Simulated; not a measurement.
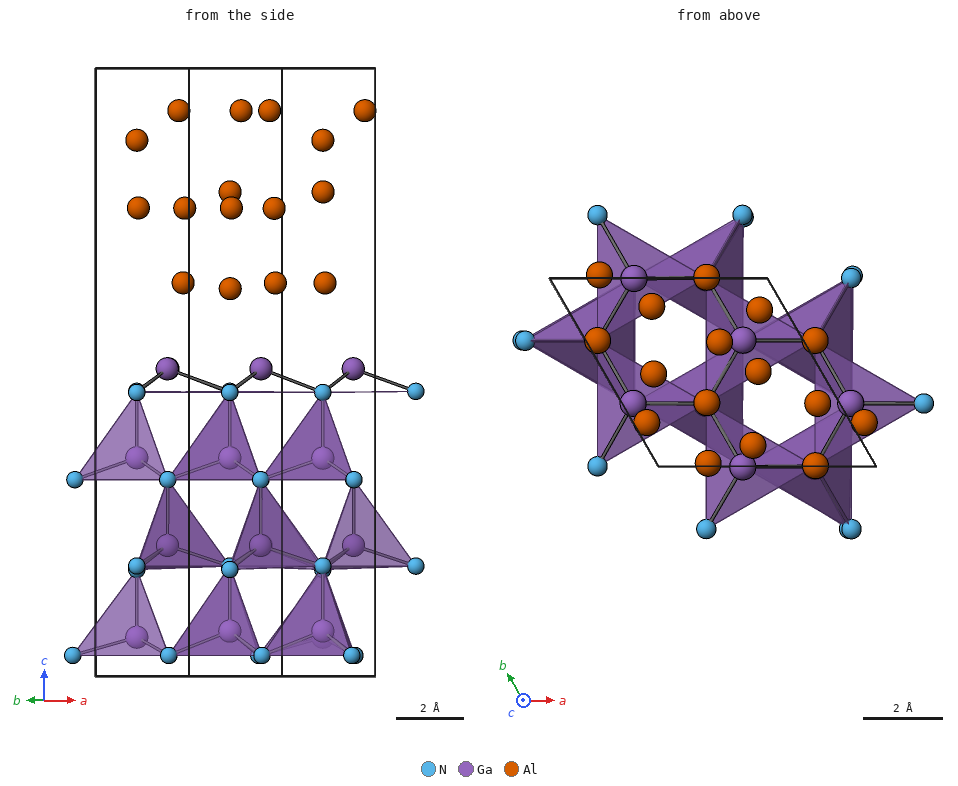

A polyhedral picture of a periodic stack of two materials, seen from the side and from above; the box is the simulation cell in a reduced setting, and 1×1 cells are drawn in the plane (a layer on the cell's face shows at both ends).

Q: Name the layers and the planes on which they meet.

A: GaN (0 0 1) (P6_3mc, 24 atoms) and Al (1 1 1) (Fm-3m, 12 atoms).

Q: Give the in-plane cell and the period of the stack.

A: The in-plane vectors are 5.57 and 5.57 Å long, those of GaN, to which Al is strained; the stack repeats after 18.2 Å.

The atoms and the stacking vector were relaxed with the program, DFT PBE, scalar-relativistic, plane waves, PAW, the in-plane cell held. The two parents, named as they started, are listed structures, not always the stable forms, and thin layers can change their stacking on relaxation.

Timing: the PBE cell relaxation behind this (36 atoms in its input) took 69 min (wall time) on 8 threads of Intel Xeon at 2.5 GHz (Skylake/Cascade Lake), with a peak memory of 6.6 GiB. The host was shared, so the time is rough. The program was a development build.
